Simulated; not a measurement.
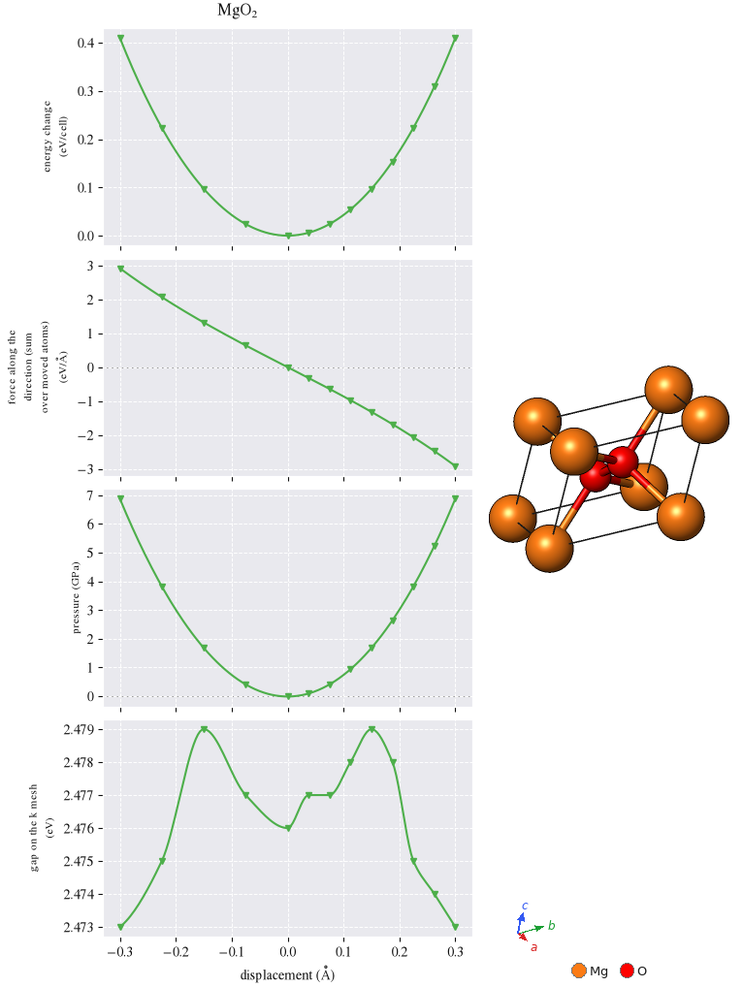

The figure shows the energy change, force along the direction (sum over moved atoms), pressure and gap on the k mesh against displacement for MgO₂, space group R-3m (No. 166). The cell is drawn beside the plot.

Structure:
```xyz
3
Lattice="1.5838 0.9144 3.4574 -1.5838 0.9144 3.4574 0.0000 -1.8288 3.4574" Properties=species:S:1:pos:R:3 pbc="T T T"
Mg    0.0000    0.0000    0.0000
O     0.0000    0.0000    4.4511
O     0.0000    0.0000    5.9210
```

Method: all atoms of one element of a crystal moved along a line, all else fixed, by plane-wave density functional theory with PAW datasets, free energies less that of the undisturbed cell, pressure positive in compression; scalar-relativistic. Level: PBEsol, no spin polarisation.

- wave cutoff: 420 eV
- k mesh: 12×12×12
- occupations: Gaussian
- smearing width: 0.05 eV
- k shift: (0, 0, 0) (mesh steps)
- start: relaxed
- moved element: O
- direction: (0.7071, 0.7071, 0) (Cartesian unit vector)

The points at displacement −0.225, −0.075, 0.15 and 0.3 follow from computed ones by symmetry.

Q: Does the undistorted structure sit at the bottom of the curve?

A: Yes: the energy rises on both sides of the starting structure, which is therefore a minimum along this path.

Q: How does the force along the direction (sum over moved atoms) vary with displacement?

A: It falls from 2.92 eV/Å at displacement −0.3000 Å to −2.92 eV/Å at 0.3000 Å, and changes sign near 0.000 Å.

Q: How does the pressure vary with displacement?

A: It goes from 6.881 GPa at displacement −0.3000 Å to 6.881 GPa at 0.3000 Å, not monotonically, with a low of −0.015 GPa at 0.0000 Å.

Run times: 9 of the runs behind this (PBEsol single point; inputs of 3 atoms) took 2.8 to 29 s of wall time each (median 22 s), on one thread of Intel Xeon Platinum 8488C (Sapphire Rapids). Launch command: `dft run input.yaml --threads 1 --pin off --max-ram 2560MiB --backend cpu --events-out ev --progress --plain --runs-dir out`. The hosts were shared, and the program was a development build.
